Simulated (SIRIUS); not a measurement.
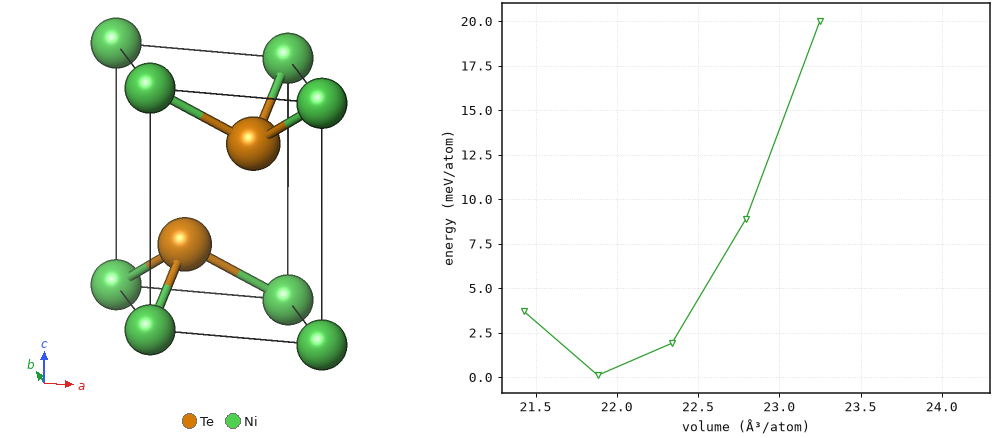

The picture above shows the energy against volume for NiTe₂, space group P-3m1 (No. 164). The conventional cell is drawn beside the plot.

Cell as given: a = 3.861 Å, b = 3.861 Å, c = 5.297 Å, α = 90.00°, β = 90.00°, γ = 120.00°; 3 atoms.

Method: all-electron LAPW DFT, collinear spins; energies at scaled volumes of the given cell, shape and fractions fixed, counted from the fit's minimum, third-order Birch-Murnaghan fit (SIRIUS 7.12.0). Level: PBEsol, collinear spin.

k mesh 8×8×5; occupations Fermi–Dirac; smearing width 0.05 eV; potentials all electron FP LAPW; program settings basis apw+lo standard, gk cutoff 3.84 1/bohr, pw cutoff 20 1/bohr.

The points at volume 23.71 Å³/atom and 24.16 Å³/atom are left out of the plot. What values does the calculation give there?

| volume (Å³/atom) | energy (meV/atom) |
| --- | --- |
| 23.71 | 35.00 |
| 24.16 | 53.24 |

Caveats: the atomic fractions, and in a volume scan the shape, are frozen while scaling, which makes layered, chain and framework solids too stiff.

Cost: the PBEsol equation of state behind this (3 atoms in its input) needed 33 min of wall time on 2 threads of Arm Neoverse V1. The host was shared, so the time is rough.
